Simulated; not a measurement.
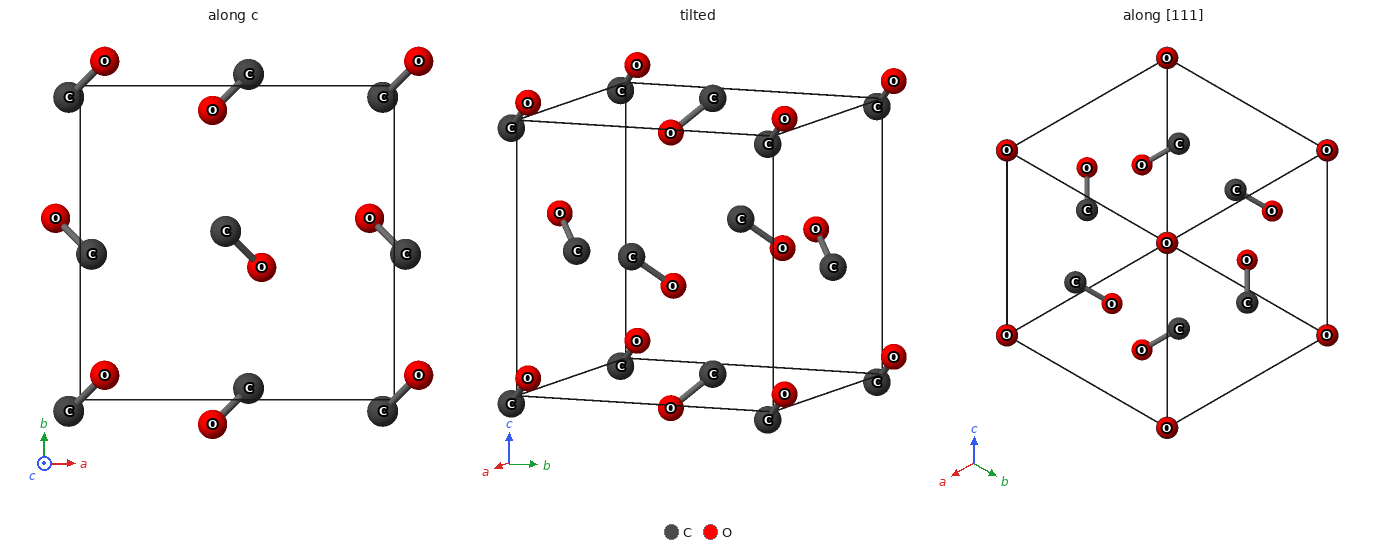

Ball-and-stick representation of a periodic structure, projected along the c axis, slightly off an axis and along [111]. The conventional unit cell is outlined; an atom on or near a face, edge or corner is repeated at each equivalent position. Finite groups of bonded atoms are drawn whole.

Bonds shown: C–O up to 1.65 Å (cut-off distances).

Work out the formula from the picture.

CO. The cell holds 4 C, 4 O, counting shared atoms by their share.

What space-group symmetry does the structure have?

P2_13 (No. 198), with C on 4a and O on 4a.

What are the neighbours of C?

One O.

What does the coordination shell of O look like?

One C.

Is the bonded network molecular, chain-like, layered or three-dimensional?

The bonds build separate CO groups.

It goes back to a structure as deposited in the Crystallography Open Database. The geometry comes from a coarse first relaxation with DFT PBEsol, scalar-relativistic, plane waves, PAW.

A run of the PBEsol cell relaxation behind this (8 atoms in its input) took 11 s on 2 threads of Arm Neoverse V2, with a peak memory of 0.37 GiB. The host was shared, so the time is rough. The program was a development build.
